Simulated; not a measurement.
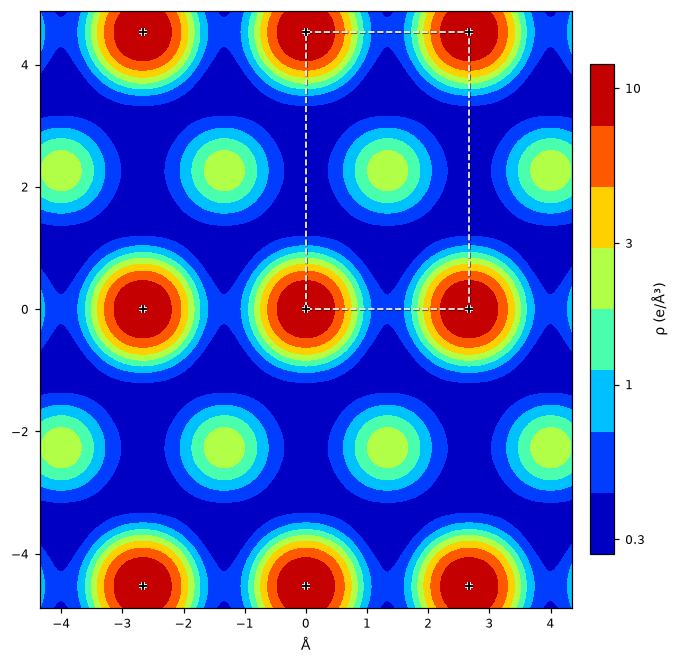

The valence pseudo-density on a plane through atoms (crosses mark nuclei in the plane).

Theory: DFT LDA, scalar-relativistic, plane waves, PAW.

Candidates:
A. SnS$_{2}$, a = 3.60 Å, b = 3.60 Å, c = 5.40 Å, α = 90.00°, β = 90.00°, γ = 120.00°. Space group P-3m1; computed pressure about 3 GPa in this cell.
B. Pt, a = 2.67 Å, b = 2.67 Å, c = 4.53 Å, α = 90.00°, β = 90.00°, γ = 120.00°. Space group P6₃/mmc; a cell that goes back to a database of computed crystals (as listed there, or changed since), not necessarily the ambient phase; computed pressure about 22 GPa in this cell.

Question: Which candidate gave the map?

Answer: Candidate B: Pt on the (100) plane of the conventional cell, which holds Pt. Pt–Pt (2.67 Å): ρ is about 0.46 e/Å³ halfway.

Timing: of two timed runs behind this (LDA cell relaxation; inputs of 2 to 3 atoms), the shorter took 39 s of wall time and the longer 49 s, on one thread of AMD EPYC 7R43 (Zen 3). The hosts were shared, and the program was a development build.
